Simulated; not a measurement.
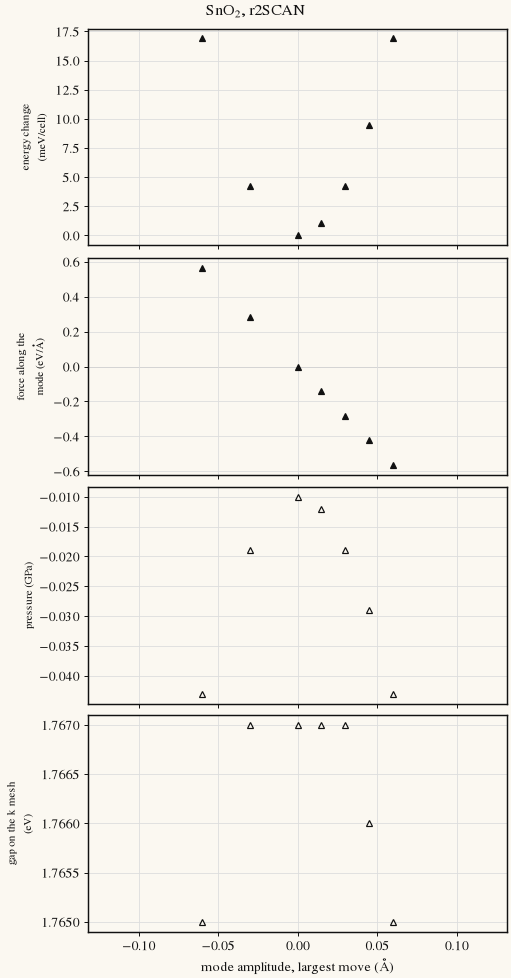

Plotted: energy change, force along the mode, pressure and gap on the k mesh against mode amplitude for SnO₂, space group P4_2/mnm (No. 136).

Structure:
```yaml
crystal:
  lattice:
    - [4.76022, 0.00000, 0.00000]
    - [0.00000, 4.76022, 0.00000]
    - [0.00000, 0.00000, 3.20057]
  atoms:
    - { symbol: Sn, position: [0.00000, 0.00000, 0.00000] }
    - { symbol: Sn, position: [0.50000, 0.50000, 0.50000] }
    - { symbol: O, position: [0.30589, 0.30589, 0.00000] }
    - { symbol: O, position: [0.19411, 0.80589, 0.50000] }
    - { symbol: O, position: [0.69411, 0.69411, 0.00000] }
    - { symbol: O, position: [0.80589, 0.19411, 0.50000] }
```

Displacement pattern for amplitude 1 (x, y, z for each atom, in the order of the cell):
```csv
atom,x,y,z
Sn1,0.01,0.01,0.00
Sn2,-0.22,-0.22,0.00
O3,0.06,0.06,0.00
O4,0.71,0.71,0.00
O5,0.06,0.06,0.00
O6,0.71,0.71,0.00
```

Computed with an electronic-structure code: a normal mode of the cell frozen into a crystal at growing amplitude, by plane-wave density functional theory with PAW datasets, free energies less that of the undisturbed cell, pressure positive in compression; scalar-relativistic. Level: r2SCAN, no spin polarisation.

- wave cutoff: 500 eV
- k mesh: 6×6×8
- occupations: Gaussian
- smearing width: 0.05 eV
- k shift: (0, 0, 0) (mesh steps)
- start: relaxed

The points at mode amplitude −0.09, −0.03, 0.06 and 0.12 follow from computed ones by symmetry.

The points at mode amplitude −0.120 Å, −0.090 Å, 0.075 Å, 0.090 Å, 0.105 Å and 0.120 Å are left out of the plot. What values does the calculation give there?

```csv
"mode amplitude, largest move (Å)",energy change (meV/cell),force along the mode (eV/Å),pressure (GPa),gap on the k mesh (eV)
-0.120,67.9,1.14,-0.141,1.756
-0.090,38.1,0.85,-0.084,1.761
0.075,26.4,-0.71,-0.062,1.763
0.090,38.1,-0.85,-0.084,1.761
0.105,51.9,-0.99,-0.111,1.759
0.120,67.9,-1.14,-0.141,1.756
```

Time and hardware: 9 of the runs behind this (r2SCAN single point; inputs of 6 atoms) needed 7.9 to 15 s of wall time each (median 12 s), on 2 threads of Arm Neoverse V2 or Intel Xeon at 2.7 GHz. Launch command: `dft run input.yaml --threads 2 --pin off --max-ram 5120MiB --backend cpu --events-out ev --progress --plain --runs-dir out`. The hosts were shared with other jobs. The program was a development build.
